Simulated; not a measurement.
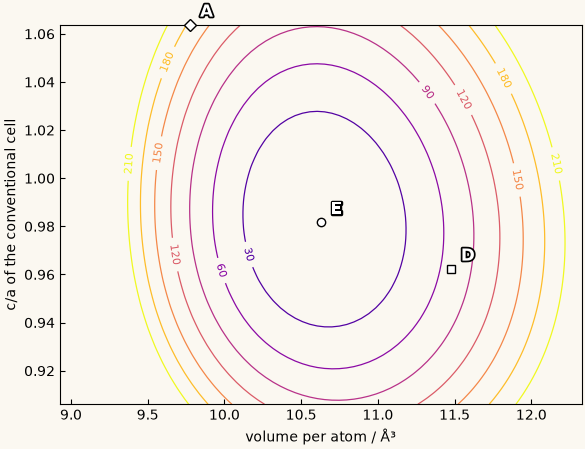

TaN (P-6m2, No. 187; 2 atoms in the cell). 
- The energy is mapped over volume and the cell's shape.
- Coordinates scanned: (1) volume per atom; (2) c/a of the conventional cell.
- Nothing is relaxed (symmetry fixes all fractional coordinates).
- The scan uses a 9 × 9 grid.
- Points are written as (first, second).
- Energies are in meV/atom, from the lowest grid point.
- These are results of DFT PBEsol, scalar-relativistic, plane waves, PAW, not measurements. Settings: cutoff 520 eV, k-mesh 21×21×18 in the order of the run's cell vectors, gaussian smearing 0.15 eV, no spin polarisation.

In the figure: contour lines labelled in meV/atom (none above 210), lettered points. Between grid points the surface is interpolated.

**Is D the lowest point of the computed grid?**

No. D lies 70 meV/atom above the lowest grid point, which is at (10.63 Å³, 0.982).

**What kind of point is each of D, E: minimum, saddle, maximum or slope?**

D: on a slope; E: minimum. (In these two coordinates alone; a stationary point may lie a little off the grid point.)

**Rank the lettered points by energy, lowest first.**

E (0 meV/atom), D (70 meV/atom), A (174 meV/atom).

Timing: the run behind this (2 atoms in its input) needed 6.8 min on one thread of AMD EPYC 9R45 (Zen 5). Launch command: `dft run input.yaml --threads 1 --pin off --max-ram 2048MiB --backend cpu --events-out ev --progress --plain --runs-dir out`. The host was shared with other jobs. The program was a development build.
